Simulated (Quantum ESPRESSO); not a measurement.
# NbP (I4_1md) in Quantum ESPRESSO: convergence with SCF threshold

Aim: find how far SCF threshold must go before the results for NbP settle, at LDA. This setting moves, with any that are tied to it; all else stays.

Everything below comes from runs of Quantum ESPRESSO 7.5. Logs are shortened: lines on timing, memory, paths and dates and some standing lists are left out, and cuts for length are marked.

### 1 The structure

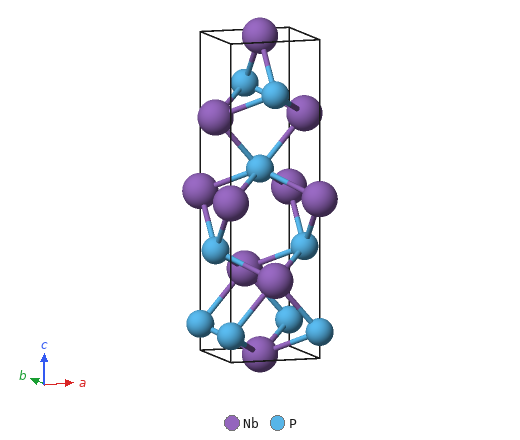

The structure, seen slightly off an axis (niobium purple, phosphorus blue).

The cell is a database's computed one.

### 2 With SCF threshold 0.001 Ry

pw.in reads:

```
&CONTROL
  calculation = 'scf'
  prefix = 'pwscf'
  outdir = './tmp'
  pseudo_dir = './pseudo'
  tprnfor = .true.
  tstress = .true.
  disk_io = 'nowf'
/
&SYSTEM
  ibrav = 0
  nat = 4
  ntyp = 2
  ecutwfc = 36
  ecutrho = 216
  nbnd = 26
  occupations = 'smearing'
  smearing = 'fd'
  degauss = 0.00734986
/
&ELECTRONS
  conv_thr = 0.001
  electron_maxstep = 120
  mixing_beta = 0.5
/
ATOMIC_SPECIES
Nb    92.9064 Nb.LDA_PW-JTH.UPF
P     30.9738 P.LDA_PW-JTH.UPF
CELL_PARAMETERS angstrom
  -1.6749232544    1.6749232544    5.7401081759
   1.6749232544   -1.6749232544    5.7401081759
   1.6749232544    1.6749232544   -5.7401081759
ATOMIC_POSITIONS crystal
Nb     0.2498808000    0.7498808000    0.5000000000
Nb     0.4998808000    0.4998808000    0.0000000000
P      0.8327477700    0.3327477700    0.5000000000
P      0.0827477700    0.0827477700    0.0000000000
K_POINTS automatic
11 11 11 0 0 0
```

Potentials or basis: JTH 2.0 LDA.

Command:

```bash
> OMP_NUM_THREADS=1 pw.x -in pw.in > pw.out
```

Wall time 1.7 min (1 thread of Arm Neoverse V1, shared host); peak memory 0.2 GiB.

Results:

```
Free energy            : -10327.2385 eV
Pressure               : -7.1 GPa
Largest force          : 0.010 eV/Å
Band gap on the k mesh : none (metal or under the smearing width)
```

### 3 With SCF threshold 0.0001 Ry

Edit pw.in of step 2 so:

```diff
@@ -21,3 +21,3 @@
 &ELECTRONS
-  conv_thr = 0.001
+  conv_thr = 0.0001
   electron_maxstep = 120
```

Potentials or basis: JTH 2.0 LDA.

Command:

```bash
> OMP_NUM_THREADS=1 pw.x -in pw.in > pw.out
```

Wall time 2.2 min (1 thread of Arm Neoverse V1, shared host); peak memory 0.2 GiB.

Results:

- Free energy: -10327.2394 eV
- Pressure: -9.9 GPa
- Largest force: 0.008 eV/Å
- Band gap on the k mesh: none (metal or under the smearing width)

### 4 With SCF threshold 1e-05 Ry

Edit pw.in of step 3 so:

```diff
@@ -21,3 +21,3 @@
 &ELECTRONS
-  conv_thr = 0.0001
+  conv_thr = 1d-05
   electron_maxstep = 120
```

Command:

```bash
> OMP_NUM_THREADS=1 pw.x -in pw.in > pw.out
```

Run time: 2.5 min. Hardware: 1 thread of Arm Neoverse V1, shared host; peak memory 0.2 GiB.

Results:

```yaml
Free_energy: -10327.2394 eV
Pressure: -9.6 GPa
Largest_force: 0.009 eV/Å
Band_gap_on_the_k_mesh: none (metal or under the smearing width)
```

### 5 With SCF threshold 1e-06 Ry

Edit pw.in of step 4 so:

```diff
@@ -21,3 +21,3 @@
 &ELECTRONS
-  conv_thr = 1d-05
+  conv_thr = 1d-06
   electron_maxstep = 120
```

Command:

```bash
> OMP_NUM_THREADS=1 pw.x -in pw.in > pw.out
```

Run time: 2.5 min. Hardware: 1 thread of Arm Neoverse V1, shared host; peak memory 0.2 GiB.

Results:

- Free energy: -10327.2394 eV
- Pressure: -9.6 GPa
- Largest force: 0.009 eV/Å
- Band gap on the k mesh: none (metal or under the smearing width)

### 6 With SCF threshold 1e-07 Ry

Edit pw.in of step 5 so:

```diff
@@ -21,3 +21,3 @@
 &ELECTRONS
-  conv_thr = 1d-06
+  conv_thr = 1d-07
   electron_maxstep = 120
```

Potentials or basis: JTH 2.0 LDA.

Command:

```bash
> OMP_NUM_THREADS=1 pw.x -in pw.in > pw.out
```

Run time: 3.2 min. Hardware: 1 thread of Arm Neoverse V1, shared host; peak memory 0.2 GiB.

The run converged. Its results:

| Item | Value |
| --- | --- |
| Free energy | -10327.2394 eV |
| Pressure | -9.5 GPa |
| Largest force | 0.010 eV/Å |
| Band gap on the k mesh | none (metal or under the smearing width) |

### 7 With SCF threshold 1e-08 Ry

Edit pw.in of step 6 so:

```diff
@@ -21,3 +21,3 @@
 &ELECTRONS
-  conv_thr = 1d-07
+  conv_thr = 1d-08
   electron_maxstep = 120
```

Command:

```bash
> OMP_NUM_THREADS=1 pw.x -in pw.in > pw.out
```

Wall time 3.6 min (1 thread of Arm Neoverse V1, shared host); peak memory 0.2 GiB.

The run converged. Its results:

```
Free energy            : -10327.2394 eV
Pressure               : -9.6 GPa
Largest force          : 0.010 eV/Å
Band gap on the k mesh : none (metal or under the smearing width)
```

### 8 With SCF threshold 1e-10 Ry

Edit pw.in of step 7 so:

```diff
@@ -21,3 +21,3 @@
 &ELECTRONS
-  conv_thr = 1d-08
+  conv_thr = 1d-10
   electron_maxstep = 120
```

Command:

```bash
> OMP_NUM_THREADS=1 pw.x -in pw.in > pw.out
```

Run time: 4 min. Hardware: 1 thread of Arm Neoverse V1, shared host; peak memory 0.2 GiB.

It converged, with:

```yaml
Free_energy: -10327.2394 eV
Pressure: -9.6 GPa
Largest_force: 0.010 eV/Å
Band_gap_on_the_k_mesh: none (metal or under the smearing width)
```

### 9 With SCF threshold 1e-12 Ry

Edit pw.in of step 8 so:

```diff
@@ -21,3 +21,3 @@
 &ELECTRONS
-  conv_thr = 1d-10
+  conv_thr = 1d-12
   electron_maxstep = 120
```

Potentials or basis: JTH 2.0 LDA.

Command:

```bash
> OMP_NUM_THREADS=1 pw.x -in pw.in > pw.out
```

pw.out:

```text
This program is part of the open-source Quantum ESPRESSO suite
     for quantum simulation of materials; please cite
         "P. Giannozzi et al., J. Phys.:Condens. Matter 21 395502 (2009);
         "P. Giannozzi et al., J. Phys.:Condens. Matter 29 465901 (2017);
         "P. Giannozzi et al., J. Chem. Phys. 152 154105 (2020);
     in publications or presentations arising from this work. More details at

     file Nb.LDA_PW-JTH.UPF: wavefunction(s)  5S 5P 4D 0D renormalized
     file P.LDA_PW-JTH.UPF: wavefunction(s)  0S 0P renormalized
     Message from routine setup:
     using ibrav=0 with symmetry is DISCOURAGED, use correct ibrav instead

     G-vector sticks info
     --------------------
     sticks:   dense  smooth     PW     G-vecs:    dense   smooth      PW
     Sum        1667    1113    369                23351    12617    2461

     Using Slab Decomposition

     bravais-lattice index     =            0
     lattice parameter (alat)  =      11.7345  a.u.
     unit-cell volume          =     434.6768 (a.u.)^3
     number of atoms/cell      =            4
     number of atomic types    =            2
     number of electrons       =        36.00
     number of Kohn-Sham states=           26
     kinetic-energy cutoff     =      36.0000  Ry
     charge density cutoff     =     216.0000  Ry
     scf convergence threshold =      1.0E-12
     mixing beta               =       0.5000
     number of iterations used =            8  plain     mixing
     Exchange-correlation= SLA PW NOGX NOGC
                           (   1   4   0   0   0   0   0)

     celldm(1)=  11.734511  celldm(2)=   0.000000  celldm(3)=   0.000000
     celldm(4)=   0.000000  celldm(5)=   0.000000  celldm(6)=   0.000000

     crystal axes: (cart. coord. in units of alat)
               a(1) = (  -0.269730   0.269730   0.924387 )
               a(2) = (   0.269730  -0.269730   0.924387 )
               a(3) = (   0.269730   0.269730  -0.924387 )

     reciprocal axes: (cart. coord. in units 2 pi/alat)
               b(1) = (  0.000000  1.853708  0.540899 )
               b(2) = (  1.853708  0.000000  0.540899 )
               b(3) = (  1.853708  1.853708  0.000000 )

     PseudoPot. # 1 for Nb read from file:
     Nb.LDA_PW-JTH.UPF
     Pseudo is Projector augmented-wave + core cor, Zval = 13.0
     Generated using ATOMPAW code
     Shape of augmentation charge: BESSEL
     Using radial grid of 1074 points,  6 beta functions with:
                l(1) =   0
                l(2) =   0
                l(3) =   1
                l(4) =   1
                l(5) =   2
                l(6) =   2
     Q(r) pseudized with 0 coefficients

     PseudoPot. # 2 for P  read from file:
     P.LDA_PW-JTH.UPF
     Pseudo is Projector augmented-wave + core cor, Zval =  5.0
     Generated using ATOMPAW code
     Shape of augmentation charge: SINC**2
     Using radial grid of  994 points,  4 beta functions with:
                l(1) =   0
                l(2) =   0
                l(3) =   1
                l(4) =   1
     Q(r) pseudized with 0 coefficients

     atomic species   valence    mass     pseudopotential
     Nb               13.00    92.90640     Nb( 1.00)
     P                 5.00    30.97380     P ( 1.00)

      8 Sym. Ops. (no inversion) found ( 4 have fractional translation)

   Cartesian axes

     site n.     atom                  positions (alat units)
         1        Nb     tau(   1) = (   0.2697297   0.0000000   0.4619732  )
         2        Nb     tau(   2) = (  -0.0000000  -0.0000000   0.9241669  )
         3        P      tau(   3) = (   0.0000000   0.2697297   0.6151756  )
         4        P      tau(   4) = (   0.0000000   0.0000000   0.1529820  )

     number of k points=   126  Fermi-Dirac smearing, width (Ry)=  0.0073

     Number of k-points >= 100: set verbosity='high' to print them.

     Dense  grid:    23351 G-vectors     FFT dimensions: (  60,  60,  60)

     Smooth grid:    12617 G-vectors     FFT dimensions: (  48,  48,  48)

     Check: negative core charge=   -0.000009

     Initial potential from superposition of free atoms

     starting charge      35.9964, renormalised to      36.0000

     negative rho (up, down):  2.257E-04 0.000E+00
     Starting wfcs are   52 randomized atomic wfcs

     Self-consistent Calculation

     iteration #  1     ecut=    36.00 Ry     beta= 0.50
     Davidson diagonalization with overlap
     ethr =  1.00E-02,  avg # of iterations =  2.8

     negative rho (up, down):  9.011E-04 0.000E+00

     total energy              =    -758.84882689 Ry
     estimated scf accuracy    <       0.57734192 Ry

     iteration #  2     ecut=    36.00 Ry     beta= 0.50
     Davidson diagonalization with overlap
     ethr =  1.60E-03,  avg # of iterations =  2.0

     negative rho (up, down):  9.996E-04 0.000E+00

     total energy              =    -759.00294884 Ry
     estimated scf accuracy    <       0.18631680 Ry

     iteration #  3     ecut=    36.00 Ry     beta= 0.50
     Davidson diagonalization with overlap
     ethr =  5.18E-04,  avg # of iterations =  1.5

     negative rho (up, down):  1.374E-03 0.000E+00

     total energy              =    -759.03666481 Ry
     estimated scf accuracy    <       0.00495513 Ry

     iteration #  4     ecut=    36.00 Ry     beta= 0.50
     Davidson diagonalization with overlap
     ethr =  1.38E-05,  avg # of iterations =  6.1

     negative rho (up, down):  1.411E-03 0.000E+00

     total energy              =    -759.03804220 Ry
     estimated scf accuracy    <       0.00021355 Ry

     iteration #  5     ecut=    36.00 Ry     beta= 0.50
     Davidson diagonalization with overlap
     ethr =  5.93E-07,  avg # of iterations =  3.8

     negative rho (up, down):  1.438E-03 0.000E+00

     total energy              =    -759.03809623 Ry
     estimated scf accuracy    <       0.00001751 Ry

     iteration #  6     ecut=    36.00 Ry     beta= 0.50
     Davidson diagonalization with overlap
     ethr =  4.86E-08,  avg # of iterations =  2.2

     negative rho (up, down):  1.440E-03 0.000E+00

     total energy              =    -759.03809743 Ry
     estimated scf accuracy    <       0.00000098 Ry

     iteration #  7     ecut=    36.00 Ry     beta= 0.50
     Davidson diagonalization with overlap
     ethr =  2.72E-09,  avg # of iterations =  3.4

     negative rho (up, down):  1.441E-03 0.000E+00

     total energy              =    -759.03809763 Ry
     estimated scf accuracy    <       0.00000044 Ry

     iteration #  8     ecut=    36.00 Ry     beta= 0.50
     Davidson diagonalization with overlap
     ethr =  1.22E-09,  avg # of iterations =  2.0

     negative rho (up, down):  1.441E-03 0.000E+00

     total energy              =    -759.03809774 Ry
     estimated scf accuracy    <       0.00000001 Ry

     iteration #  9     ecut=    36.00 Ry     beta= 0.50
     Davidson diagonalization with overlap
     ethr =  3.00E-11,  avg # of iterations =  2.9

     negative rho (up, down):  1.441E-03 0.000E+00

     total energy              =    -759.03809774 Ry
     estimated scf accuracy    <          2.2E-10 Ry

     iteration # 10     ecut=    36.00 Ry     beta= 0.50
     Davidson diagonalization with overlap
     ethr =  6.12E-13,  avg # of iterations =  4.3

     negative rho (up, down):  1.441E-03 0.000E+00

     total energy              =    -759.03809774 Ry
     estimated scf accuracy    <          3.1E-11 Ry

     iteration # 11     ecut=    36.00 Ry     beta= 0.50
     Davidson diagonalization with overlap
     ethr =  1.00E-13,  avg # of iterations =  2.0

     negative rho (up, down):  1.441E-03 0.000E+00

     End of self-consistent calculation

     Number of k-points >= 100: set verbosity='high' to print the bands.

     the Fermi energy is    14.4226 ev

!    total energy              =    -759.03809774 Ry
     total all-electron energy =      -759.038098 Ry
     estimated scf accuracy    <          9.3E-13 Ry
     smearing contrib. (-TS)   =      -0.00222293 Ry
     internal energy E=F+TS    =    -759.03587481 Ry

     The total energy is F=E-TS. E is the sum of the following terms:
     one-electron contribution =     -35.62944964 Ry
     hartree contribution      =      44.57497636 Ry
     xc contribution           =     -39.82520442 Ry
     ewald contribution        =    -215.34026749 Ry
     one-center paw contrib.   =    -512.81592964 Ry

     convergence has been achieved in  11 iterations

     negative rho (up, down):  1.441E-03 0.000E+00

     Forces acting on atoms (cartesian axes, Ry/au):

     atom    1 type  1   force =    -0.00000000   -0.00000000    0.00037589
     atom    2 type  1   force =    -0.00000000   -0.00000000    0.00037589
     atom    3 type  2   force =     0.00000000    0.00000000   -0.00037589
     atom    4 type  2   force =     0.00000000    0.00000000   -0.00037589

     Total force =     0.000752     Total SCF correction =     0.000000

     Computing stress (Cartesian axis) and pressure

     negative rho (up, down):  1.441E-03 0.000E+00
          total   stress  (Ry/bohr**3)                   (kbar)     P=      -95.57
  -0.00065648   0.00000000   0.00000000          -96.57        0.00        0.00
   0.00000000  -0.00065648   0.00000000            0.00      -96.57        0.00
  -0.00000000  -0.00000000  -0.00063607           -0.00       -0.00      -93.57

=------------------------------------------------------------------------------=
   JOB DONE.
=------------------------------------------------------------------------------=
```

Wall time 4.3 min (1 thread of Arm Neoverse V1, shared host); peak memory 0.21 GiB.

Results:

```
Free energy            : -10327.2394 eV
Pressure               : -9.6 GPa
Largest force          : 0.010 eV/Å
Band gap on the k mesh : none (metal or under the smearing width)
```

### 10 The series at a glance

```tsv
SCF threshold	energy less the tightest run, at zero smearing (meV/atom)	pressure (GPa)	largest force (eV/Å)	SCF cycles	CPU time (s)	peak memory (GiB)
0.001 Ry	0.28	-7.10	0.010	4	100	0.2
0.0001 Ry	0.00	-9.91	0.008	5	130	0.2
1e-05 Ry	0.00	-9.56	0.009	6	150	0.2
1e-06 Ry	0.00	-9.56	0.009	6	150	0.2
1e-07 Ry	0.00	-9.54	0.010	8	190	0.2
1e-08 Ry	0.00	-9.56	0.010	9	210	0.2
1e-10 Ry	0.00	-9.56	0.010	10	240	0.2
1e-12 Ry	0.00	-9.56	0.010	11	260	0.21
```

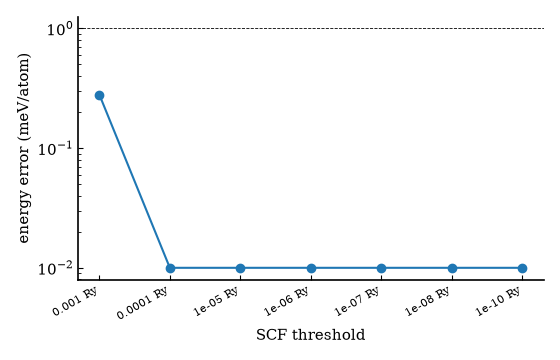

Size of the energy error against the tightest run, which is left out; errors under 0.01 meV/atom are drawn at 0.01, and the dashed line marks 1 meV/atom.

Against the tightest run, the energy stays within 1 meV/atom from 0.001 Ry on; the pressure stays within 0.1 GPa from 1e-05 Ry on; the largest force stays within 0.005 eV/Å from 0.001 Ry on. The tightest run that finished is the yardstick and may itself not be fully converged.

Caveats: the cutoff is low for these files, which shifts pressure and relaxed volume.
